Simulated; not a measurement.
## Band-structure calculation, with input and output: TiAl2O5 (part 1 of 2)

TiAl2O5 (Cmcm, 16 atoms in the cell), computed with DFT, PBE, plane waves, PAW, no spin polarisation.

The structure derives from a Materials Project entry. The geometry comes from this level: r2SCAN. Figures and captions count atoms from 1; the log counts them from 0 in places.

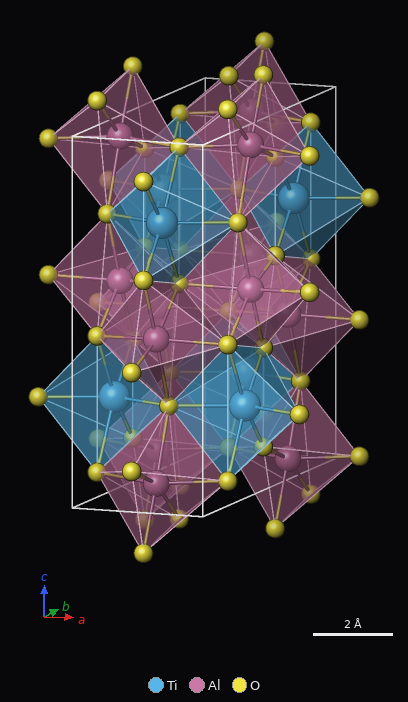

Figure 1. The structure as given in the input (polyhedral view of the cell 2 times as large as that of the calculation, set on its symmetry axes, seen slightly off an axis; polyhedra are completed across the faces of the cell). An atom can appear more than once, as a periodic image.

## Summary

```csv
quantity,value
outcome,converged
space group (tolerance 0.01 Å),Cmcm (63)
electrons treated,96
free energy,−12846.8517 eV
Fermi energy,8.461 eV
gap on the k-point mesh,3.07 eV
pressure,5.85 GPa
largest force (length of the vector),0.131 eV/Å
hardware,"1 × NVIDIA H100 80GB HBM3, 2 threads of AMD EPYC (Zen 3), 144 GiB of memory available, shared host"
wall time,23 s (CPU time 39 s)
peak memory,1.5 GiB
```

## Remarks

The cell is under a pressure of 5.8 GPa at this level, so it is not at its volume of zero pressure.

## Input file
```yaml
crystal:
  lattice:
    - [1.7959292305, -4.6732422757, 0.0]
    - [1.7959292305, 4.6732422757, 0.0]
    - [0.0, 0.0, 9.6703560769]
  atoms:
    - { symbol: Ti, position: [0.3159357568, 0.6840642432, 0.75] }
    - { symbol: Ti, position: [0.6840642432, 0.3159357568, 0.25] }
    - { symbol: Al, position: [0.3594863277, 0.6405136723, 0.4442616486] }
    - { symbol: Al, position: [0.6405136723, 0.3594863277, 0.5557383514] }
    - { symbol: Al, position: [0.3594863277, 0.6405136723, 0.0557383514] }
    - { symbol: Al, position: [0.6405136723, 0.3594863277, 0.9442616486] }
    - { symbol: O, position: [0.1874944754, 0.8125055246, 0.5665002992] }
    - { symbol: O, position: [0.8125055246, 0.1874944754, 0.4334997008] }
    - { symbol: O, position: [0.8125055246, 0.1874944754, 0.0665002992] }
    - { symbol: O, position: [0.1874944754, 0.8125055246, 0.9334997008] }
    - { symbol: O, position: [0.4554957595, 0.5445042405, 0.6170122624] }
    - { symbol: O, position: [0.5445042405, 0.4554957595, 0.3829877376] }
    - { symbol: O, position: [0.7359181282, 0.2640818718, 0.75] }
    - { symbol: O, position: [0.2640818718, 0.7359181282, 0.25] }
    - { symbol: O, position: [0.4554957595, 0.5445042405, 0.8829877376] }
    - { symbol: O, position: [0.5445042405, 0.4554957595, 0.1170122624] }
kpoints:
  mp_grid: { grid: [8, 8, 4] }
  band_path:
    path:
      - [[0.0, 0.0, 0.0], [-0.5, 0.5, 0.0], [-0.286921713943, 0.7130782860571, 0.0]]
      - [[0.286921713943, 0.286921713943, 0.0], [0.0, 0.0, 0.0], [0.0, 0.0, 0.5], [0.286921713943, 0.286921713943, 0.5]]
      - [[-0.286921713943, 0.7130782860571, 0.5], [-0.5, 0.5, 0.5], [-0.5, 0.5, 0.0]]
      - [[0.0, 0.0, 0.0], [-2.339271419744e-17, 0.5, 0.0], [-2.339271419744e-17, 0.5, 0.5], [0.0, 0.0, 0.5], [-0.5, 0.5, 0.5]]
    npoints: 10
hamiltonian:
  xc: pbe
scf:
  occupations: { method: fermi_dirac, width: 0.02 }
  n_extra_bands: 8
output:
  forces: true
  stress: true
  eigenvalues: true
  write_density: true
  write_potential: true
  elf: true
  volumetric_format: npy
```

## Log
```
scf.n_extra_bands = 8 over 48 filled bands (N_el = 96.0): the run solves 56 bands
Engine: dft, x86_64-unknown-linux-gnu
Pseudopotentials: kind: paw
Pseudopotential: Ti, paw, valence charge 12, recommended cutoff 420 eV (normal), Ti.paw
Pseudopotential: Al, paw, valence charge 3, recommended cutoff 420 eV (normal), Al.paw
Pseudopotential: O, paw, valence charge 6, recommended cutoff 420 eV (normal), O.paw
Functional definition: PBE
  parameter kappa = 0.804
  parameter beta = 0.06672455060314922
  exchange = pbe_x(kappa = kappa, mu = beta*pi^2/3)
  correlation = pbe_c(beta = beta)
Crystal: 16 atoms, lattice volume = 162.323 Å³
Basis set: ecut = 420 eV, 3153 PW (Γ), exchange–correlation on 72×72×144 points (8 copies of the dense FFT grid, shifted against one another)
Bands: 56, of which v1, the nominal top of the filled ones, is band 48 counted from 1 (47 counted from 0)
Symmetry: 8 space group operations
Space group: Cmcm (ITA 63), of the structure as read, at distance tolerance 5.5e-5 Å
k-points: 63 of 256
Non-local potential: Ti, projectors of the file, l = 0: 3, l = 1: 2, l = 2: 3, l = 3: 1
Non-local potential: Al, projectors of the file, l = 0: 2, l = 1: 2, l = 2: 1
Non-local potential: O, projectors of the file, l = 0: 2, l = 1: 2, l = 2: 1
PAW form: soft (Blöchl's): semilocal exchange-correlation on the pseudo side does not see the compensation charge
PAW one-centre angular grid: Ti, 590 points (default); XC on 64 Gauss nodes
PAW one-centre angular grid: Al, 110 points (default); XC on 64 Gauss nodes
PAW one-centre angular grid: O, 110 points (default); XC on 64 Gauss nodes
Initial density: superposition of atomic densities (neutral atoms: chi_scale 0, normalization atom), corrected by the library's trained network
Initial wavefunctions: pseudopotential atomic-orbital guess
Functional: x = pbe(κ = 0.804, μ = 0.2195149727645171), c = pbe(β = 0.06672455060314922)
SCF iter   1: F=—  HF=-12846.847376 eV  |F-HF|=—  |Δ(HF+E_count)|=         —  Δρ=4.33e-3  dr2=1.61e-2  ethr=1.77e-3  ⟨swp⟩=7.2  Hψ=14384  notcnv=0
preconditioner: auto → Resta (q_TF=auto, 2.500 Å⁻¹)  ε∞=7.1  [insulator: Δε(μ)=3.056 eV  Ē_g=10.542 eV  σ=0.020 eV  W_gap=1.00  n_scr=40 (ndim 8)  ℏωp=26.1 eV  f_vac=0.052  D(μ)=0.00/eV (n_scr^D=0)  ε∞_Penn≈7.1]
SCF iter   2: F=—  HF=-12846.849723 eV  |F-HF|=—  |Δ(HF+E_count)|=   2.35e-3  Δρ=2.12e-3  dr2=3.48e-3  ethr=1.68e-5  ⟨swp⟩=2.2  Hψ=6354  notcnv=0  defer=126
SCF iter   3: F=—  HF=-12846.850920 eV  |F-HF|=—  |Δ(HF+E_count)|=   1.20e-3  Δρ=1.05e-3  dr2=1.20e-3  ethr=3.63e-6  ⟨swp⟩=2.0  Hψ=5434  notcnv=0  defer=126
SCF iter   4: F=—  HF=-12846.851611 eV  |F-HF|=—  |Δ(HF+E_count)|=   6.91e-4  Δρ=4.75e-4  dr2=3.95e-4  ethr=1.25e-6  ⟨swp⟩=2.0  Hψ=5668  notcnv=0  defer=126
SCF iter   5: F=—  HF=-12846.851800 eV  |F-HF|=—  |Δ(HF+E_count)|=   1.90e-4  Δρ=1.63e-4  dr2=5.69e-5  ethr=4.11e-7  ⟨swp⟩=2.0  Hψ=5035  notcnv=0  defer=126
SCF iter   6: F=—  HF=-12846.851678 eV  |F-HF|=—  |Δ(HF+E_count)|=   1.22e-4  Δρ=7.63e-5  dr2=1.00e-5  ethr=5.93e-8  ⟨swp⟩=2.0  Hψ=5028  notcnv=0  defer=126
SCF iter   7: F=—  HF=-12846.851684 eV  |F-HF|=—  |Δ(HF+E_count)|=   5.67e-6  Δρ=2.99e-5  dr2=1.56e-6  ethr=1.05e-8  ⟨swp⟩=2.0  Hψ=5286  notcnv=0  defer=126
SCF iter   8: F=—  HF=-12846.851685 eV  |F-HF|=—  |Δ(HF+E_count)|=   1.17e-6  Δρ=1.55e-5  dr2=3.73e-7  ethr=1.63e-9  ⟨swp⟩=2.0  Hψ=5823  notcnv=0  defer=126
SCF iter   9: F=-12846.851685 eV  HF=-12846.851685 eV  |F-HF|=9.55e-9  |Δ(HF+E_count)|=   1.68e-7  Δρ=4.66e-6  dr2=4.19e-8  ethr=1.04e-10  ⟨swp⟩=14.6  Hψ=27460  notcnv=0
SCF 1 converged in 9 iterations: F = -12846.851685 eV  dr2 = 4.19e-8
  greatest PAW one-centre occupation: 0.999 electrons in one spin orbital (limit 2), on the Ti atom at site 1 (counted from 0), in its partial waves of l = 0
NSCF: frozen V_eff on 114 k-points
SCF converged after 9 iterations
Free energy (F): -12846.851685 eV
Harris-Foulkes:  -12846.851685 eV  (|F-HF|=9.55e-9)
Internal energy: -12846.851685 eV  (E = F + TS)
E sigma→0 (E₀):  -12846.851685 eV
Fermi energy:    8.460603 eV
--- Per-component energies (eV) ---
  E_band       = -454.452873
  E_kinetic    = 2432.642437
  E_local      = -6146.310743  (includes V_loc(G=0)·N_el)
  E_nonlocal   = 521.735014
  E_hartree    = 2384.503918
  E_xc         = -1105.946612
  E_vxc        = -1320.459072  (∫ρ·V_xc dr)
  E_paw        = -5545.043772  (= ΣΔE_a)
  E_vpaw       = -711.087980  (= ΣTr[D̂ρ^β])
  E_aug_tail   = 0.025197  (compensation charges beyond the density's cutoff)
  E_ewald      = -5388.457124
  E_smearing   = -0.000000  (= −TS)
  E_closure    = 0.000000  (closes the sum)
  Σ components = -12846.851685   (vs F -12846.851685, Δ=0.00e0)
--- Forces (eV/Å), atoms counted from 1 ---
  atom   1  Ti    -0.00000000     0.05675890    -0.00000000
  atom   2  Ti     0.00000000    -0.05675890     0.00000000
  atom   3  Al     0.00000000     0.06721751    -0.03974174
  atom   4  Al    -0.00000000    -0.06721751     0.03974174
  atom   5  Al    -0.00000000     0.06721751     0.03974174
  atom   6  Al     0.00000000    -0.06721751    -0.03974174
  atom   7  O      0.00000000     0.10037995     0.00347192
  atom   8  O     -0.00000000    -0.10037995    -0.00347192
  atom   9  O     -0.00000000    -0.10037995     0.00347192
  atom  10  O      0.00000000     0.10037995    -0.00347192
  atom  11  O     -0.00000000    -0.07150226     0.11017582
  atom  12  O      0.00000000     0.07150226    -0.11017582
  atom  13  O      0.00000000     0.05560233     0.00000000
  atom  14  O     -0.00000000    -0.05560233    -0.00000000
  atom  15  O      0.00000000    -0.07150226    -0.11017582
  atom  16  O      0.00000000     0.07150226     0.11017582
  max |Σ_I F_I| component: 1.56e-17 eV/Å
--- Stress (GPa, compression-positive) ---
        5.681187      -0.000000      -0.000000
       -0.000000       6.165534      -0.000000
       -0.000000      -0.000000       5.695388
  P = ⅓ Tr σ = 5.8474 GPa (58.474 kbar)
--- Band table (eV; the first three rows and the last of 63) ---
  k-point 0: bands = ["-49.2786", "-49.2786", "-25.6330", "-25.6300", "-25.5952", "-25.5951", "-25.5173", "-25.5172", "-11.7598", "-11.1622", "-10.7907", "-10.1229", "-9.8324", "-9.6563", "-9.5083", "-9.4245", "-9.2716", "-9.0600", "1.3717", "1.8549", "1.9286", "1.9894", "2.0010", "2.3154", "2.3641", "2.3676", "2.7487", "3.3384", "3.5230", "3.5288", "4.1109", "4.1258", "4.2285", "4.7926", "4.8496", "4.9716", "5.0131", "5.3166", "5.4217", "5.4450", "5.6417", "5.6677", "5.9239", "5.9280", "6.0370", "6.4875", "6.6319", "6.9326", "10.2686", "10.2692", "10.3278", "10.5569", "11.9978", "12.1311", "12.4099", "12.4827"]
  k-point 1: bands = ["-49.2786", "-49.2786", "-25.6326", "-25.6304", "-25.5952", "-25.5951", "-25.5172", "-25.5172", "-11.7066", "-11.3310", "-10.6045", "-10.1721", "-9.8316", "-9.7331", "-9.4821", "-9.3910", "-9.2500", "-9.0874", "1.4220", "1.7516", "1.9644", "2.0125", "2.0265", "2.2346", "2.3811", "2.5070", "2.9483", "3.0399", "3.1743", "3.7397", "3.8980", "4.1176", "4.5694", "4.8289", "4.9038", "4.9495", "4.9769", "5.3227", "5.3484", "5.5796", "5.5993", "5.8160", "5.9275", "5.9289", "6.0111", "6.5195", "6.5351", "6.7937", "10.2689", "10.2693", "10.3628", "10.5245", "12.0174", "12.1116", "12.4023", "12.4636"]
  k-point 2: bands = ["-49.2786", "-49.2786", "-25.6315", "-25.6315", "-25.5951", "-25.5951", "-25.5172", "-25.5172", "-11.5545", "-11.5545", "-10.3430", "-10.3430", "-9.8108", "-9.8108", "-9.4241", "-9.4241", "-9.1627", "-9.1627", "1.5629", "1.5629", "2.0495", "2.0495", "2.0699", "2.0699", "2.6149", "2.6149", "2.8257", "2.8257", "3.3170", "3.3170", "4.0767", "4.0767", "4.8433", "4.8433", "4.8970", "4.8970", "5.0890", "5.0890", "5.4487", "5.4487", "5.8748", "5.8748", "5.9300", "5.9300", "6.1904", "6.1904", "6.6101", "6.6101", "10.2693", "10.2693", "10.4448", "10.4448", "12.0646", "12.0646", "12.4191", "12.4191"]
  k-point 62: bands = ["-49.2786", "-49.2786", "-25.6310", "-25.6310", "-25.5971", "-25.5971", "-25.5173", "-25.5173", "-11.1913", "-11.1913", "-10.4820", "-10.4820", "-10.1382", "-10.1382", "-9.4808", "-9.4808", "-9.1295", "-9.1295", "1.9513", "1.9513", "2.0249", "2.0249", "2.4144", "2.4144", "2.8495", "2.8495", "3.2047", "3.2047", "3.3445", "3.3445", "3.8324", "3.8324", "4.3207", "4.3207", "4.8749", "4.8749", "4.8839", "4.8839", "5.6783", "5.6783", "5.7194", "5.7194", "5.9185", "5.9185", "5.9246", "5.9246", "6.3579", "6.3579", "10.1054", "10.1054", "10.5637", "10.5637", "12.1123", "12.1123", "12.5184", "12.5184"]
```

## File rho_z.tsv
```
# z_ang	rho[e/angstrom^3]
# format = dft-planar-average/11
# lattice	1.795929231	-4.673242276	0.000000000
# lattice	1.795929231	4.673242276	0.000000000
# lattice	0.000000000	0.000000000	9.670356077
# sites	16
# site	22	1.795929231	1.720353606	7.252767058
# site	22	1.795929231	-1.720353606	2.417589019
# site	13	1.795929231	1.313308867	4.296168333
# site	13	1.795929231	-1.313308867	5.374187744
# site	13	1.795929231	1.313308867	0.539009705
# site	13	1.795929231	-1.313308867	9.131346372
# site	8	1.795929231	2.920828058	5.478259611
# site	8	1.795929231	-2.920828058	4.192096466
# site	8	1.795929231	-2.920828058	0.643081572
# site	8	1.795929231	2.920828058	9.027274504
# site	8	1.795929231	0.415958196	5.966728281
# site	8	1.795929231	-0.415958196	3.703627796
# site	8	1.795929231	-2.205005141	7.252767058
# site	8	1.795929231	2.205005141	2.417589019
# site	8	1.795929231	0.415958196	8.538805834
# site	8	1.795929231	-0.415958196	1.131550243
0.000000	3.129492e-1
0.134311	3.400427e-1
0.268621	4.147177e-1
0.402932	5.140286e-1
0.537242	6.093667e-1
0.671553	6.851452e-1
0.805863	7.303876e-1
0.940174	7.310307e-1
1.074484	6.864330e-1
1.208795	6.114574e-1
1.343105	5.192074e-1
1.477416	4.238986e-1
1.611726	3.582176e-1
1.746037	3.641776e-1
1.880347	4.657606e-1
2.014658	6.480871e-1
2.148968	8.521826e-1
2.283279	1.004854e0
2.417589	1.059948e0
2.551900	1.004854e0
2.686210	8.521826e-1
2.820521	6.480871e-1
2.954831	4.657606e-1
3.089142	3.641776e-1
3.223452	3.582176e-1
3.357763	4.238986e-1
```
